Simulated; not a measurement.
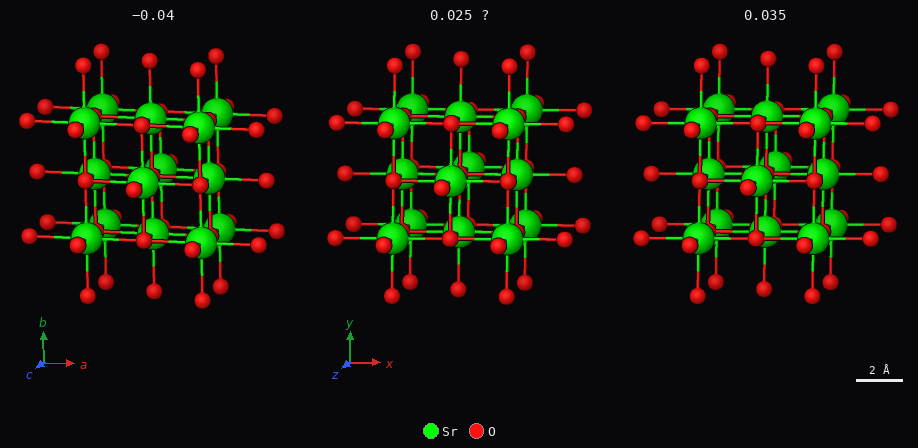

Energy scan for a crystal of SrO (Fm-3m), in which the cell is strained in shear in the xy plane, with the atoms kept at their fractional coordinates. x, y and z are the Cartesian axes of the input. Style: ball-and-stick. Shown: the conventional cell (4 times the calculation's cell), along the c axis, with a slight tilt. Lengths and directions refer to the drawn axes.

The calculation used DFT r2SCAN, scalar-relativistic, plane waves, PAW. Settings: plane-wave cutoff 500 eV; k-point mesh 8 × 8 × 8; occupations gaussian; smearing width 0.05 eV; no spin polarisation. Energies (free energies at the smearing named) are counted from the cell as listed in its source, which wasn't relaxed.

| engineering shear strain | energy change (meV/atom) |
| --- | --- |
| −0.040 | 4.73 |
| −0.020 | 1.18 |
| 0.000 | 0.00 |
| 0.005 | 0.07 |
| 0.010 | 0.29 |
| 0.015 | 0.66 |
| 0.025 | ? |
| 0.030 | 2.66 |
| 0.035 | 3.62 |

Q: Fill in the missing row.

A: A straight line between the two neighbours gives 1.99 meV/atom. A cubic through the four nearest rows (0.010, 0.015, 0.030, 0.035) gives, with Lagrange weights, (−0.2000)(0.29) + (0.5000)(0.66) + (1.0000)(2.66) + (−0.3000)(3.62) = 1.85 meV/atom. The calculation gives 1.85 meV/atom, so the cubic is right to the digits shown and the straight line 0.14 meV/atom too high, as the curve bends upwards here.

The whole profile:

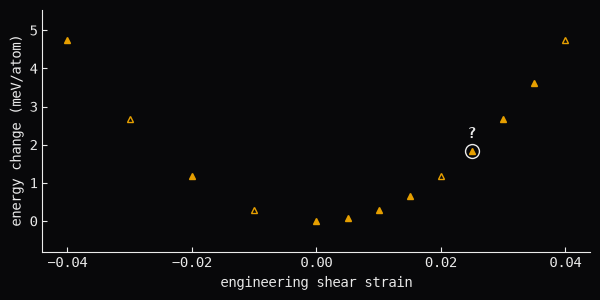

Run times: 9 of the runs behind this (r2SCAN single point; inputs of 2 atoms) took 2 to 6.3 s of wall time each (median 5 s), on one thread of Arm Neoverse V2. Launch command: `dft run input.yaml --threads 1 --pin off --max-ram 2560MiB --backend cpu --events-out ev --progress --plain --runs-dir out`. The hosts were shared, so the times are rough. The program was a development build.
